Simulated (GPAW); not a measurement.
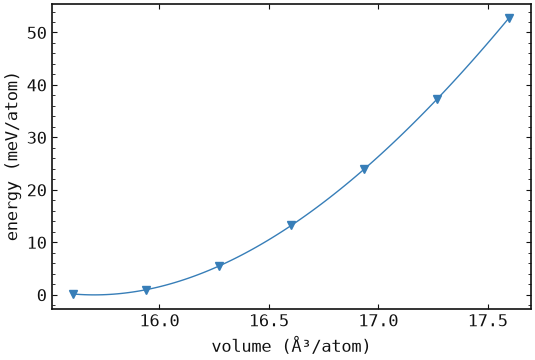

The figure shows the energy against volume.

How it was computed, with GPAW 26.7.0: PAW DFT in plane waves, on a grid or in atomic orbitals, no spin polarisation; energies at scaled volumes of the given cell, shape and fractions fixed, counted from the fit's minimum, third-order Birch-Murnaghan fit. Level: revPBE with D4.

For which of these solids was it computed?
A. Cu, Fm-3m (No. 225)
B. Al, Fm-3m (No. 225)
C. Au, Fm-3m (No. 225)

Answer. B, Al: energy from 0.17 meV/atom to 52.84 meV/atom, V0 15.7 Å³/atom, B0 90.9 GPa. The others give: Cu, energy from 0.03 meV/atom to 49.53 meV/atom, V0 11.37 Å³/atom, B0 166 GPa; Au, energy from 0.39 meV/atom to 89.05 meV/atom, V0 17.41 Å³/atom, B0 162 GPa.

For Au, limits of the calculation: spin-orbit coupling left out, heavy elements.

Time and hardware: 3 timed runs behind this (revPBE+D4 equation of state) took 43 to 78 s of wall time each, on one thread of AMD EPYC 7B13 (Zen 3) or Arm Neoverse V1. The hosts were shared, so the times are rough.
